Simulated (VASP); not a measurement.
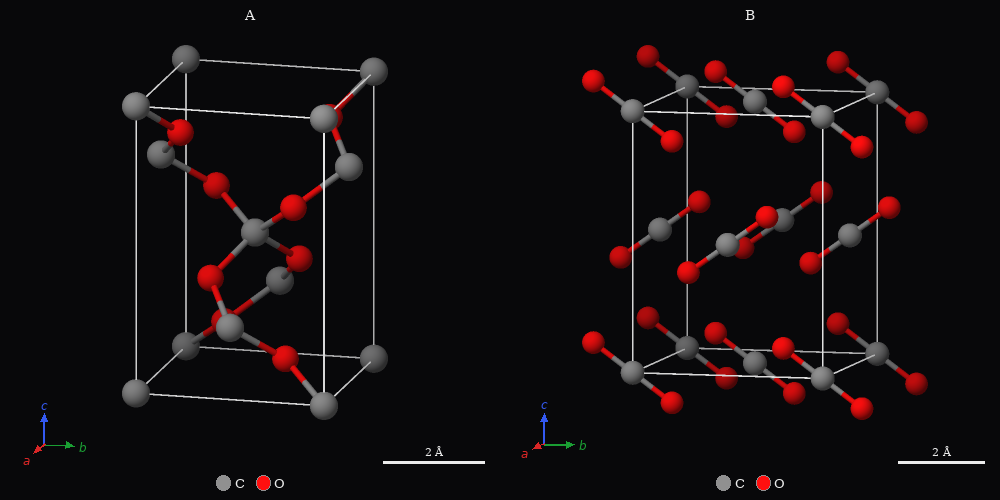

Two structures of CO2, each relaxed (cell and atoms) at zero pressure; conventional cells in solid outline, small ones repeated, each panel with its own scale. Alike in all runs: VASP 6.6.1; functional LDA; VASP's PAW LDA potentials, release 64 (O, C); cutoff 600 eV; occupations gaussian, width 0.02 eV; no spin polarisation; no spin-orbit coupling.

**Name the structure in each panel.**

A: 12 atoms a cell on a body-centred tetragonal lattice, I-42d; B: 12 atoms a cell on a base-centred orthorhombic lattice, Cmce.

**Which of these is lowest in energy, and how far above it do the others lie?**

B, then A (+113 meV/atom), static energies at zero smearing.

**Could pressure favour another of these structures?**

A is denser (7.4 against 11.9 Å³/atom), so pressure favours it. Setting PΔV equal to ΔE at fixed volumes gives a first estimate of 4 GPa for the crossing; compression of both forms, other phases and heat would move it.

**Collect the results in a table.**

| panel | space group | E − E(lowest) (meV/atom) | volume (Å³/atom) | gap (eV) |
| --- | --- | --- | --- | --- |
| B | Cmce | 0 | 11.9 | 6.42 |
| A | I-42d | 113 | 7.4 | 7.49 |

The starts are database entries or structure types tried for this composition, and the most stable form need not be among them. Gaps are the least found among the computed k-points, which can miss the band edges.

Caveat: semilocal functionals give gaps below the measured ones.

Of two timed runs behind this (LDA cell relaxation; inputs of 6 atoms), the shorter took 5.1 min of wall time and the longer 7.1 min, on 2 MPI ranks of AMD EPYC 7R13 (Zen 3) or Intel Xeon Platinum 8559C (Emerald Rapids). Launch command: `mpirun -np 2 vasp_std > vasp.out`. The hosts were shared with other jobs.
